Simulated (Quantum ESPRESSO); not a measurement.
## Electronic-structure run of C (part 2 of 2)

The same run, continued: C (Fd-3m, 2 atoms in the cell); Kohn-Sham DFT of a periodic cell, PBEsol, SG15 PBE 1.2, no spin polarisation (Quantum ESPRESSO 7.5); cutoff 1197.3 eV, 13×13×13 k-mesh, fermi-dirac of 0.05 eV. The structure derives from an entry of the Crystallography Open Database.

Geometry of the input (Å; fractional positions):
```
0.0000  1.7834  1.7834
1.7834  0.0000  1.7834
1.7834  1.7834  0.0000
C  0.7500  0.7500  0.7500
C  0.5000  0.5000  0.5000
```

## Log, continued
```
          k = 0.1632 0.1632-0.1632 (  1071 PWs)   bands (ev):

    -6.7173   7.3923  11.7639  11.7639  20.9306  20.9306  21.3191  27.7489
    33.6736

          k = 0.2176 0.2176-0.2176 (  1071 PWs)   bands (ev):

    -5.5954   4.7782  11.1867  11.1867  21.4730  21.4730  21.7839  28.3026
    33.9095

          k = 0.2720 0.2720-0.2720 (  1059 PWs)   bands (ev):

    -4.2005   2.3356  10.7821  10.7821  21.6950  21.6950  22.0426  28.6690
    34.2957

          k = 0.3264 0.3264-0.3264 (  1068 PWs)   bands (ev):

    -2.7212   0.3186  10.5755  10.5755  21.7434  21.7434  22.1594  28.8128
    34.8505

          k = 0.1088-0.0000 0.0000 (  1058 PWs)   bands (ev):

    -7.9673  12.5577  12.5577  12.8389  18.7234  19.8905  19.8905  26.7761
    32.6697

          k = 0.1632 0.0544-0.0544 (  1048 PWs)   bands (ev):

    -7.5848  10.7790  11.8208  12.5522  18.9711  20.8619  20.8918  26.8538
    33.2188

          k = 0.2176 0.1088-0.1088 (  1059 PWs)   bands (ev):

    -6.8789   8.3113  11.1258  11.9620  19.7386  21.7431  21.7773  27.0309
    33.7417

          k = 0.2720 0.1632-0.1632 (  1071 PWs)   bands (ev):

    -5.8594   5.7212  10.5960  11.2677  20.5027  22.2805  22.3497  27.4020
    34.0423

          k = 0.3264 0.2176-0.2176 (  1065 PWs)   bands (ev):

    -4.5511   3.2308  10.2824  10.6399  20.9939  22.5112  22.5759  28.0158
    34.0924

          k = 0.3807 0.2720-0.2720 (  1070 PWs)   bands (ev):

    -3.0518   1.0307  10.1597  10.2006  21.2793  22.3988  22.7106  28.6069
    34.2433

          k =-0.2720-0.3807 0.3807 (  1072 PWs)   bands (ev):

    -2.2727   0.0744   9.8696  10.3469  21.5211  22.1748  22.7272  28.8512
    34.3518

          k =-0.2176-0.3264 0.3264 (  1064 PWs)   bands (ev):

    -3.5571   1.7149   9.7952  10.7047  21.7697  21.8952  22.6324  28.6487
    34.1775

          k =-0.1632-0.2720 0.2720 (  1064 PWs)   bands (ev):

    -5.0167   4.0446   9.9504  11.2437  21.4897  21.9245  22.3920  28.1170
    34.0317

          k =-0.1088-0.2176 0.2176 (  1059 PWs)   bands (ev):

    -6.2332   6.5886  10.3362  11.9103  20.8480  21.8001  21.9021  27.5635
    33.9345

          k =-0.0544-0.1632 0.1632 (  1057 PWs)   bands (ev):

    -7.1498   9.1652  10.9376  12.5975  20.0204  21.0610  21.2956  27.1901
    33.5888

          k = 0.0000-0.1088 0.1088 (  1053 PWs)   bands (ev):

    -7.7486  11.3692  11.8168  13.0871  19.3422  20.0586  20.4074  26.9495
    32.9778

          k = 0.2176-0.0000 0.0000 (  1054 PWs)   bands (ev):

    -7.3123  11.0277  11.0277  11.4299  18.2924  21.9642  21.9642  26.2219
    33.2436

          k = 0.2720 0.0544-0.0544 (  1064 PWs)   bands (ev):

    -6.7158   9.1379  10.3039  11.0398  18.4948  22.9909  23.0315  25.5510
    33.1315

          k = 0.3264 0.1088-0.1088 (  1067 PWs)   bands (ev):

    -5.8033   6.7479   9.7678  10.3828  19.2392  23.6751  23.7629  25.3008
    33.8430

          k = 0.3807 0.1632-0.1632 (  1064 PWs)   bands (ev):

    -4.5937   4.3183   9.4720   9.6094  19.9143  24.0204  24.0485  25.8619
    34.3307

          k = 0.4351 0.2176-0.2176 (  1072 PWs)   bands (ev):

    -3.1460   2.0587   8.9080   9.4345  20.3336  23.8858  24.2133  27.1285
    33.7135

          k =-0.2176-0.4351 0.4351 (  1078 PWs)   bands (ev):

    -1.8846   0.4671   8.3752   9.6515  20.6914  23.5284  24.2434  28.4115
    33.0070

          k =-0.1632-0.3807 0.3807 (  1070 PWs)   bands (ev):

    -2.6543   1.4148   8.0642  10.1011  21.1241  23.0428  24.1626  28.6765
    32.9522

          k =-0.1088-0.3264 0.3264 (  1062 PWs)   bands (ev):

    -4.1363   3.5710   8.0077  10.7394  21.5972  22.4061  23.9184  27.8690
    33.5924

          k =-0.0544-0.2720 0.2720 (  1069 PWs)   bands (ev):

    -5.4342   5.9725   8.2357  11.4865  21.5664  21.9255  23.3136  27.1229
    33.4290

          k = 0.0000-0.2176 0.2176 (  1067 PWs)   bands (ev):

    -6.4475   8.1647   8.9850  12.1923  20.6433  21.8643  22.2405  27.0071
    33.4374

          k = 0.3264-0.0000 0.0000 (  1062 PWs)   bands (ev):

    -6.2297   9.4227   9.5406   9.5406  17.8080  24.0741  24.3169  24.3169
    33.1719

          k = 0.3807 0.0544-0.0544 (  1060 PWs)   bands (ev):

    -5.4270   7.5212   8.9650   9.1197  18.0531  23.1534  25.2919  25.3103
    33.8096

          k = 0.4351 0.1088-0.1088 (  1058 PWs)   bands (ev):

    -4.3231   5.3792   8.2777   8.6375  18.7830  23.1956  25.8002  25.8469
    34.6853

          k = 0.4895 0.1632-0.1632 (  1074 PWs)   bands (ev):

    -2.9583   3.2324   7.3726   8.5821  19.3293  24.4352  25.7796  26.0969
    34.0455

          k =-0.1632-0.4895 0.4895 (  1073 PWs)   bands (ev):

    -1.5358   1.4046   6.6140   8.7991  19.7295  25.3873  26.1413  26.4552
    32.5395

          k =-0.1088-0.4351 0.4351 (  1075 PWs)   bands (ev):

    -1.5624   1.4652   6.0946   9.2687  20.2217  24.7348  26.1067  28.2331
    31.1931

          k =-0.0544-0.3807 0.3807 (  1071 PWs)   bands (ev):

    -2.9810   3.3495   5.8768   9.9453  20.8521  23.8353  25.8716  27.8100
    31.9896

          k = 0.0000-0.3264 0.3264 (  1069 PWs)   bands (ev):

    -4.3363   5.2702   6.2725  10.7401  21.5080  22.7067  24.9081  27.0304
    33.4352

          k = 0.4351-0.0000 0.0000 (  1058 PWs)   bands (ev):

    -4.7354   7.0333   8.3354   8.3354  17.4543  21.6299  26.6370  26.6370
    34.1716

          k = 0.4895 0.0544-0.0544 (  1055 PWs)   bands (ev):

    -3.7411   5.5680   7.5430   7.9512  17.8000  20.9934  27.4616  27.4912
    34.8545

          k = 0.5439 0.1088-0.1088 (  1068 PWs)   bands (ev):

    -2.4746   3.9591   6.3180   7.8438  18.4701  21.6360  27.6675  27.9001
    34.7771

          k =-0.1088-0.5439 0.5439 (  1070 PWs)   bands (ev):

    -1.0495   2.3672   5.1644   8.0193  18.9028  23.5791  27.3181  28.0326
    33.0919

          k =-0.0544-0.4895 0.4895 (  1068 PWs)   bands (ev):

    -0.4170   1.7732   4.3639   8.4626  19.3828  26.0600  26.5148  28.0448
    30.9757

          k = 0.0000-0.4351 0.4351 (  1073 PWs)   bands (ev):

    -1.6201   2.9971   4.2618   9.1325  20.0489  25.3129  27.5551  27.9047
    29.9965

          k = 0.5439-0.0000 0.0000 (  1062 PWs)   bands (ev):

    -2.8578   4.4413   7.5002   7.5002  17.3662  19.6979  28.6583  28.6583
    35.2384

          k = 0.5983 0.0544-0.0544 (  1068 PWs)   bands (ev):

    -1.6973   3.1379   6.7204   7.3246  17.8336  19.4587  29.1588  29.2478
    35.5740

          k =-0.0544-0.5983 0.5983 (  1066 PWs)   bands (ev):

    -0.3328   1.9672   5.3406   7.4367  18.3277  20.8268  28.9139  29.3675
    34.3030

          k = 0.0000-0.5439 0.5439 (  1065 PWs)   bands (ev):

     0.5149   1.4477   4.1067   7.8274  18.7477  23.3021  27.9911  29.0738
    32.3433

          k = 0.6527-0.0000 0.0000 (  1078 PWs)   bands (ev):

    -0.6441   1.8284   7.0746   7.0746  17.6473  18.3926  29.9363  29.9363
    36.0868

          k = 0.0000-0.6527 0.6527 (  1064 PWs)   bands (ev):

     0.6082   0.6644   6.4671   7.1130  18.0453  18.7446  29.8469  29.9757
    35.7353

          k = 0.2176 0.1088 0.0000 (  1054 PWs)   bands (ev):

    -7.0953   9.7480  10.3576  12.2091  19.1563  21.8338  21.9092  26.5955
    33.5217

          k = 0.2720 0.1632-0.0544 (  1061 PWs)   bands (ev):

    -6.2859   7.5425   9.5297  11.6303  19.9133  22.4035  22.9371  26.4230
    33.5392

          k = 0.3264 0.2176-0.1088 (  1075 PWs)   bands (ev):

    -5.1704   5.0571   9.0954  10.9123  20.7081  22.5490  23.6306  26.7851
    34.1199

          k = 0.3807 0.2720-0.1632 (  1068 PWs)   bands (ev):

    -3.7864   2.6829   8.8966  10.2656  21.2087  22.4245  23.9765  27.7109
    33.7553

          k =-0.2720-0.3807 0.4895 (  1074 PWs)   bands (ev):

    -2.3265   0.7094   8.8674   9.8519  21.4273  22.2701  24.1138  28.5859
    33.3216

          k = 0.3264 0.1088 0.0000 (  1064 PWs)   bands (ev):

    -6.0160   8.1224   8.9158  10.5233  18.7125  23.7433  24.2898  24.6482
    33.4666

          k = 0.3807 0.1632-0.0544 (  1060 PWs)   bands (ev):

    -5.0073   6.0892   8.1839   9.8637  19.5145  23.8839  24.5189  25.3208
    34.2569

          k = 0.4351 0.2176-0.1088 (  1067 PWs)   bands (ev):

    -3.7169   3.8189   7.8207   9.1957  20.2194  23.7937  25.2153  26.0047
    34.0087

          k =-0.2176-0.4351 0.5439 (  1066 PWs)   bands (ev):

    -2.2488   1.7446   7.5044   8.8690  20.6389  23.5743  25.9105  27.0420
    32.7604

          k =-0.1632-0.3807 0.4895 (  1071 PWs)   bands (ev):

    -1.5050   0.8527   7.1665   9.0278  21.0228  23.2153  25.9409  28.2790
    31.7166

          k =-0.1088-0.3264 0.4351 (  1070 PWs)   bands (ev):

    -2.7497   2.4260   6.9578   9.5405  21.4972  22.7060  25.7149  27.7423
    32.3844

          k =-0.0544-0.2720 0.3807 (  1064 PWs)   bands (ev):

    -4.1805   4.6162   7.0024  10.2626  21.7306  22.2147  25.2721  26.5020
    33.6269

          k = 0.0000-0.2176 0.3264 (  1068 PWs)   bands (ev):

    -5.3797   6.6577   7.6042  11.0380  20.7755  22.5031  24.2897  26.0298
    33.6411

          k = 0.4351 0.1088 0.0000 (  1056 PWs)   bands (ev):

    -4.5283   6.4366   7.7468   8.6581  18.3722  22.3205  25.8091  26.6543
    34.4657

          k = 0.4895 0.1632-0.0544 (  1064 PWs)   bands (ev):

    -3.3416   4.7448   6.9049   8.0675  19.2127  22.4835  25.8912  27.5251
    34.7775

          k =-0.1632-0.4895 0.5983 (  1066 PWs)   bands (ev):

    -1.9322   2.8690   6.1207   7.8744  19.7819  23.9114  25.7157  27.8361
    33.3389

          k =-0.1088-0.4351 0.5439 (  1073 PWs)   bands (ev):

    -0.7414   1.4950   5.4342   8.1158  20.2093  25.0442  26.3040  27.6912
    31.5345

          k =-0.0544-0.3807 0.4895 (  1079 PWs)   bands (ev):

    -1.4991   2.4211   5.0130   8.6689  20.7596  24.4005  27.0916  27.8440
    30.6468

          k = 0.0000-0.3264 0.4351 (  1071 PWs)   bands (ev):

    -2.9213   4.0696   5.2182   9.4325  21.4492  23.2217  26.5807  26.9614
    32.1440

          k = 0.5439 0.1088 0.0000 (  1065 PWs)   bands (ev):

    -2.6636   4.3463   6.9496   7.3114  18.2796  20.4823  27.7704  28.6530
    35.3897

          k =-0.1088-0.5439 0.6527 (  1073 PWs)   bands (ev):

    -1.3422   3.0690   5.7358   7.1063  19.0890  21.2481  27.6748  29.0443
    34.5457

          k =-0.0544-0.4895 0.5983 (  1075 PWs)   bands (ev):

    -0.0030   1.9253   4.4702   7.3516  19.5291  23.4132  27.2410  28.6335
    32.7771

          k = 0.0000-0.4351 0.5439 (  1077 PWs)   bands (ev):

    -0.2049   2.1614   3.8891   7.8969  20.0534  25.8244  26.3753  27.8765
    31.1320

          k =-0.0544-0.5983 0.7071 (  1074 PWs)   bands (ev):

    -0.4780   1.9256   6.5760   6.6697  18.5391  19.2428  29.2818  29.7018
    35.8481

          k = 0.0000-0.5439 0.6527 (  1068 PWs)   bands (ev):

     0.7729   0.9985   5.3307   6.8394  19.0826  20.7964  28.8296  29.2108
    34.4297

          k = 0.4351 0.2176 0.0000 (  1059 PWs)   bands (ev):

    -3.9144   5.2874   6.4914   9.1358  20.5732  23.3354  24.6550  26.7265
    34.2497

          k =-0.2176-0.4351 0.6527 (  1062 PWs)   bands (ev):

    -2.5676   3.5305   5.9726   8.3580  21.5415  23.0841  25.2833  27.6417
    32.8474

          k =-0.1632-0.3807 0.5983 (  1069 PWs)   bands (ev):

    -1.1666   1.7601   5.9250   7.8485  21.7997  23.1248  26.6171  27.7754
    31.3615

          k =-0.1632-0.4895 0.7071 (  1067 PWs)   bands (ev):

    -2.0962   3.8957   5.7669   7.1719  20.5228  22.3787  25.7027  28.5811
    33.9768

          k =-0.1088-0.4351 0.6527 (  1075 PWs)   bands (ev):

    -0.6986   2.5960   5.0619   6.6579  21.3989  23.5753  25.4851  28.3323
    32.8281

          k =-0.0544-0.3807 0.5983 (  1072 PWs)   bands (ev):

    -0.0370   1.9674   4.5574   6.8291  21.8094  24.3876  26.4156  26.9011
    32.0601

          k = 0.0000-0.3264 0.5439 (  1070 PWs)   bands (ev):

    -1.2163   3.0570   4.6008   7.4710  22.3150  23.3474  25.6822  28.0618
    31.7727

          k =-0.0544-0.4895 0.7071 (  1078 PWs)   bands (ev):

    -0.0177   2.1081   5.5213   5.9061  20.7583  21.3629  27.3977  28.7335
    34.4707

          k = 0.0000-0.4351 0.6527 (  1071 PWs)   bands (ev):

     0.8944   1.5390   4.4993   6.0892  21.3530  23.4639  26.7631  27.3271
    33.5913

          k =-0.0544-0.3807 0.7071 (  1061 PWs)   bands (ev):

     0.5724   2.0282   4.6188   5.6070  23.3865  23.5159  25.4155  26.6895
    33.5764

     the Fermi energy is    15.3650 ev

!    total energy              =     -22.74275834 Ry
     estimated scf accuracy    <          1.9E-10 Ry
     smearing contrib. (-TS)   =       0.00000000 Ry
     internal energy E=F+TS    =     -22.74275834 Ry

     The total energy is F=E-TS. E is the sum of the following terms:
     one-electron contribution =       7.99031471 Ry
     hartree contribution      =       1.89852393 Ry
     xc contribution           =      -7.05690848 Ry
     ewald contribution        =     -25.57468850 Ry

     convergence has been achieved in   7 iterations

     Forces acting on atoms (cartesian axes, Ry/au):

     atom    1 type  1   force =    -0.00000000   -0.00000000    0.00000000
     atom    2 type  1   force =     0.00000000    0.00000000   -0.00000000

     Total force =     0.000000     Total SCF correction =     0.000000

     Computing stress (Cartesian axis) and pressure

          total   stress  (Ry/bohr**3)                   (kbar)     P=      -27.15
  -0.00018454  -0.00000000   0.00000000          -27.15       -0.00        0.00
   0.00000000  -0.00018454   0.00000000            0.00      -27.15        0.00
  -0.00000000   0.00000000  -0.00018454           -0.00        0.00      -27.15

=------------------------------------------------------------------------------=
   JOB DONE.
=------------------------------------------------------------------------------=
```

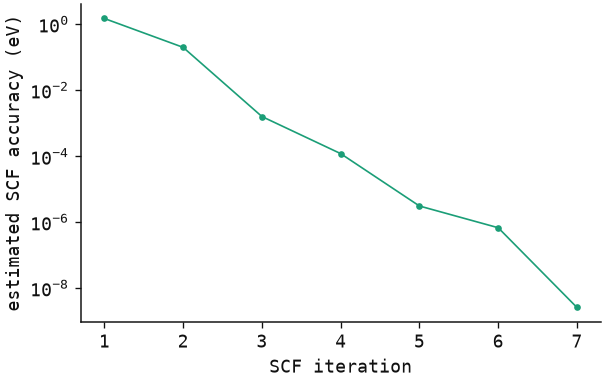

Convergence of the self-consistent field: estimated SCF accuracy against the iteration. The field takes 7 iterations in all.

## Results in brief

| quantity | value |
| --- | --- |
| outcome | converged |
| space group (tolerance 0.01 Å) | Fd-3m (227) |
| electrons treated | 8 |
| free energy | −309.4310 eV |
| Fermi energy | 15.365 eV |
| gap on the k-point mesh | 4.00 eV |
| gap on the band path | 4.00 eV |
| pressure | −2.71 GPa |
| largest force (length of the vector) | under 0.001 eV/Å |
| wall time | 13 s |
| peak memory | 0.09 GiB |

## Notes

Further notes kept with the run: potentials made for another functional. Points of doubt noted for this run: potentials made for another functional.

Hardware: one thread of Arm Neoverse V1. The host was shared with other jobs.
